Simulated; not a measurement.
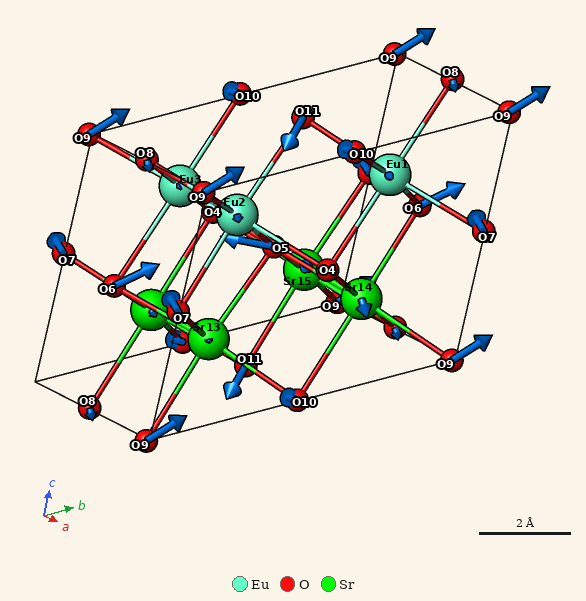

This is a relaxation of a defect cell of composition Sr₄Eu₃O₈. The starting structure is drawn; blue arrows show the displacements, 5 times their true length.

Style: ball-and-stick. Shown: the cell of the calculation, reduced to other axes (origin shifted), slightly off an axis. Lengths and directions refer to the drawn axes.

Atoms near the defect were shaken at random by about 0.05 Å in each direction, so part of the fall in energy undoes that.

Computed with DFT r2SCAN, scalar-relativistic, plane waves, PAW. Settings: plane-wave cutoff 500 eV; k-point mesh 4 × 4 × 4; occupations gaussian; smearing width 0.05 eV; collinear spin; atoms relaxed in a fixed cell; force threshold 0.03 eV/Å; at most 40 steps.

**Atoms of which element are displaced furthest, and by how much?**

Oxygen: up to 0.25 Å, against 0.10 Å for strontium.

**What happened in the run?**

An O atom moves most: 0.25 Å roughly along [0 −2 1]. Largest moves by element: O 0.25 Å, Sr 0.10 Å, Eu 0.04 Å. The cell stays as it was. Among the contacts that change: O–Sr 2.449 → 2.723 Å, O–Sr 2.449 → 2.701 Å, O–Sr 2.494 → 2.719 Å, O–Sr 2.655 → 2.440 Å. Bond angles that change, for instance: O–Sr–O 87.2° → 97.2°, O–Sr–O 94.6° → 84.9°, O–Eu–O 92.6° → 83.5°. Over 4 geometry steps the energy falls by 1.281 eV per cell of the calculation. Largest force component: 1.9 eV/Å at the start, 0.02 eV/Å at the end. The run may lie on a higher electronic state than the lowest, so the end point isn't shown to be the ground-state structure.

Limits of the set-up: the periodic images lie only 7.2 Å apart, so the values are limited by the cell's size; 4f states are treated without a Hubbard U.

The r2SCAN relaxation behind this (15 atoms in its input) took 13 min of wall time on 8 threads of Intel Xeon 6975P-C (Granite Rapids), with a peak memory of 5.8 GiB. Command: `dft run input.yaml --threads 8 --pin off --max-ram 14336MiB --backend cpu --events-out ev --progress --plain --runs-dir out`. The host was shared, and the program was a development build.
